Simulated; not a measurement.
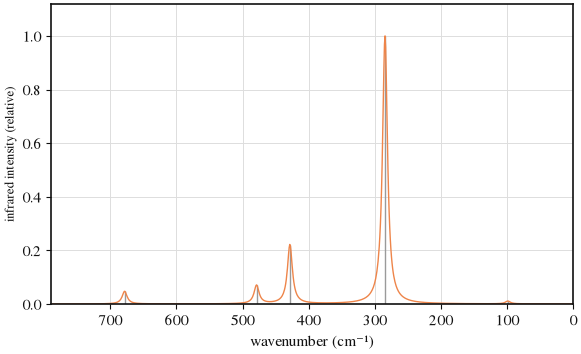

The picture above shows the infrared spectrum of the zone-centre phonons. Lines are broadened by Lorentzians of 9 cm⁻¹ full width; the spectrum is scaled to its strongest line. These are zero-field (TO) frequencies; inactive modes don't show.

How it was computed, with an electronic-structure code: perturbation theory at the zone centre of a relaxed insulator, optical modes (intensities summed over a level), dielectric tensors and Born charges, a negative frequency is imaginary, spin-unpolarised plane waves. Level: PBEsol.

> For which of these solids was it computed?
A. CaZn₂N₂, P-3m1 (No. 164), 12.1 Å³/atom
B. NaHF₂, C2 (No. 5), 11.2 Å³/atom
C. ZrZnN₂, P3m1 (No. 156), 12.1 Å³/atom

C, ZrZnN₂: strongest line at 284.7, highest clear line at 478.8 cm⁻¹. The others give: NaHF₂, strongest line at 1518.6, highest clear line at 1518.6 cm⁻¹; CaZn₂N₂, strongest line at 383.0, highest clear line at 383.0 cm⁻¹.

For CaZn₂N₂, limits of the calculation: response not fully shown to be converged on the k mesh.

For ZrZnN₂, limits of the calculation: response not fully shown to be converged on the k mesh.

Run times: 3 timed runs behind this (PBEsol phonon) took 50 s to 3.5 min of wall time each, on 2 to 4 threads of various Arm Neoverse and Intel Xeon processors. The hosts were shared with other jobs. The program was a development build.
